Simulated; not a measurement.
Cell and atoms:

```
CELL_PARAMETERS angstrom
3.77776 0.00000 0.00000
0.00000 3.77776 0.00000
0.00000 0.00000 9.58419
ATOMIC_POSITIONS crystal
Ti 0.00000 0.50000 0.25000
Ti 0.50000 0.50000 0.50000
O 0.00000 0.50000 0.45725
O 0.50000 0.50000 0.29275
O 0.50000 0.00000 0.54275
O 0.00000 0.00000 0.20725
Ti 0.50000 0.00000 0.75000
Ti 0.00000 0.00000 0.00000
O 0.50000 0.00000 0.95725
O 0.00000 0.00000 0.79275
O 0.00000 0.50000 0.04275
O 0.50000 0.50000 0.70725
```

> What does this file describe?

Composition: TiO2. Space group: I4_1/amd (No. 141). Lattice: body-centred tetragonal. Prototype: anatase. Counting shared atoms by their share gives 4 Ti, 8 O, or 12 atoms. Each Ti atom is coordinated by six O at 1.93 to 1.99 Å. The neighbours of O are three Ti at 1.93 to 1.99 Å. Some metal-metal contacts may not be counted. The bonds build a three-dimensional framework.

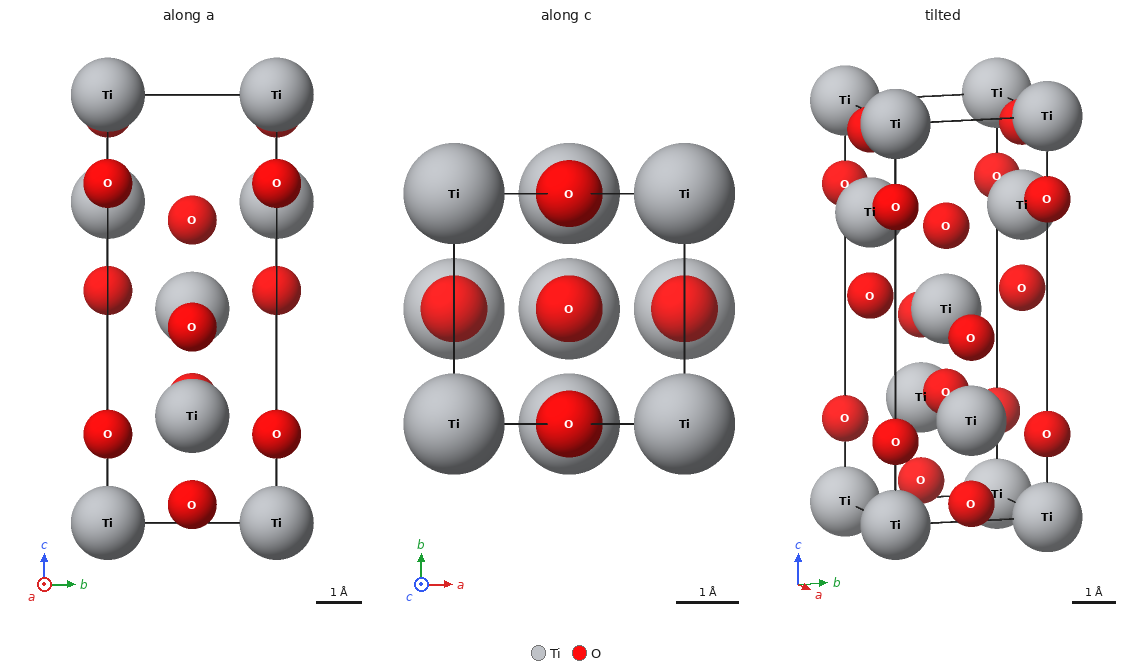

A spheres-only picture of a crystal structure, seen along the a axis, along the c axis and slightly off an axis. One conventional unit cell is framed, with atoms on its boundary repeated.

Starting structure: a structure listed in the Materials Project. Earlier steps of the study may have refined or changed the cell and positions. It was the input of a calculation with the program.

The run behind this (6 atoms in its input) took 64 s on 4 threads of Intel Xeon 6975P-C (Granite Rapids), with a peak memory of 2 GiB. The command was `dft run input.yaml --threads 4 --pin off --max-ram 6451MiB --backend cpu --events-out ev --progress --plain --runs-dir out`. The host was shared with other jobs. The program was a development build.
